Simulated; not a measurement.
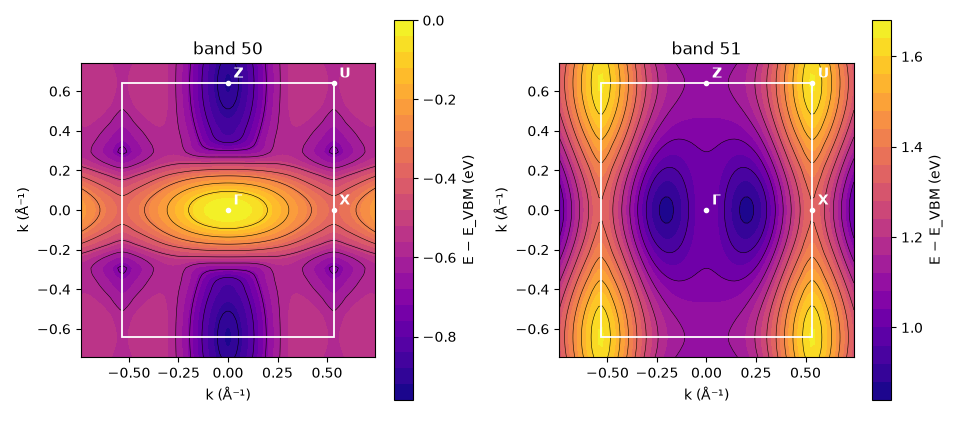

Two bands of RbTe (space group Pbam, No. 55) over the plane through Γ, X and Z: the highest mostly filled and the lowest mostly empty one.

The calculation used an electronic-structure code, DFT PBE, scalar-relativistic, plane waves, PAW; levels and slopes on a dense k mesh at the converged density. No spin polarisation. Mesh 18×10×22, interpolated with the band slopes. Cell and positions as given, without relaxation. The cell comes from a database of computed structures, not from a measurement.

**Give both levels and their distance at the named points.**

| point | lower band (eV) | upper band (eV) | distance (eV) |
| --- | --- | --- | --- |
| Γ | 0.00 | 1.03 | 1.03 |
| X | −0.37 | 1.36 | 1.73 |
| Z | −0.93 | 1.11 | 2.04 |
| U | −0.57 | 1.65 | 2.22 |

**Where are the band edges of the whole zone?**

The valence band has one maximum at Γ, principal masses 0.32, 1.09 and 1.35 mₑ; the conduction band has two equivalent minima on the Γ–X line, principal masses 0.39, 1.33 and 1.97 mₑ. The gap is indirect, 0.87 eV at this level of theory (semilocal functionals give gaps that are too small, and can reorder valleys that lie close).

Spin-orbit coupling, left out here, can change the gap, its kind, the place of the band edges and the masses, since the compound holds Rb and Te.

The run behind this (8 atoms in its input) took 14 min of wall time on 2 threads of Arm Neoverse N1, with a peak memory of 2.8 GiB. Launch command: `dft run input.yaml --threads 2 --pin off --max-ram 5120MiB --backend cpu --events-out ev --progress --plain --runs-dir out`. The host was shared, and the program was a development build.
